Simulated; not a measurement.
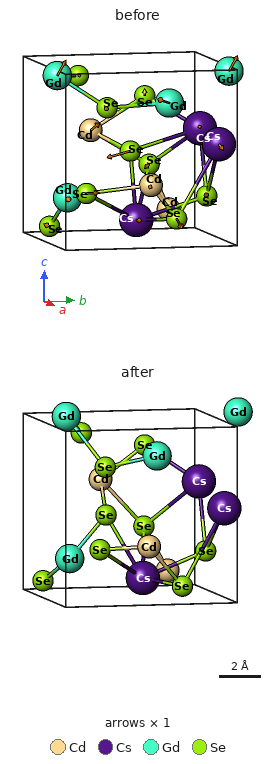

The structure of an amorphous cell of composition CsGdCdSe$_{3}$ (coarse preliminary run) before (top) and after (bottom) a relaxation, at one scale. The orange arrows give the displacements, at their true length.

The picture is a ball-and-stick view of the cell of the calculation (origin shifted), seen slightly off an axis.

Method: DFT PBEsol, scalar-relativistic, plane waves, PAW. Settings: plane-wave cutoff 420 eV; k-point mesh 1 × 1 × 1; occupations gaussian; smearing width 0.1 eV; collinear spin; atoms relaxed in a fixed cell; force threshold 0.3 eV/Å; at most 10 steps.

**What changed between the two?**

The relaxation stopped without meeting its thresholds, so the last structure isn't shown to be converged. It used up its limit of 10 steps. The energy falls by 508 meV per atom in 9 geometry steps. Largest force component: 5 eV/Å at the start, 0.54 eV/Å at the end. The atom that moves furthest is a Se atom (1.29 Å roughly along [−1 −2 −1]). By element the largest moves are Se 1.29 Å, Gd 1.00 Å, Cd 0.70 Å, Cs 0.46 Å. The cell doesn't change. Some distances before and after: Gd–Gd 3.566 → 5.118 Å, Cd–Gd 4.572 → 3.294 Å, Gd–Se 4.048 → 2.848 Å, Cs–Se 3.818 → 5.005 Å. New near contacts form, among them: Cs–Se (5.24 → 4.33 Å), Gd–Se (4.05 → 2.85 Å). Near contacts open, among them: Cs–Se (3.82 → 5.00 Å). Bond angles that change, for instance: Gd–Se–Gd 66.4° → 121.7°, Cd–Se–Gd 136.5° → 98.1°, Se–Cd–Se 76.6° → 114.5°.

A run of the PBEsol relaxation behind this (18 atoms in its input) lasted 20 s of wall time on 8 threads of AMD EPYC 9R45 (Zen 5), with a peak memory of 1.3 GiB. The command was `dft run input.yaml --threads 8 --pin off --max-ram 14336MiB --backend cpu --events-out ev --progress --plain --runs-dir out`. The host was shared, so the time is rough. The program was a development build.
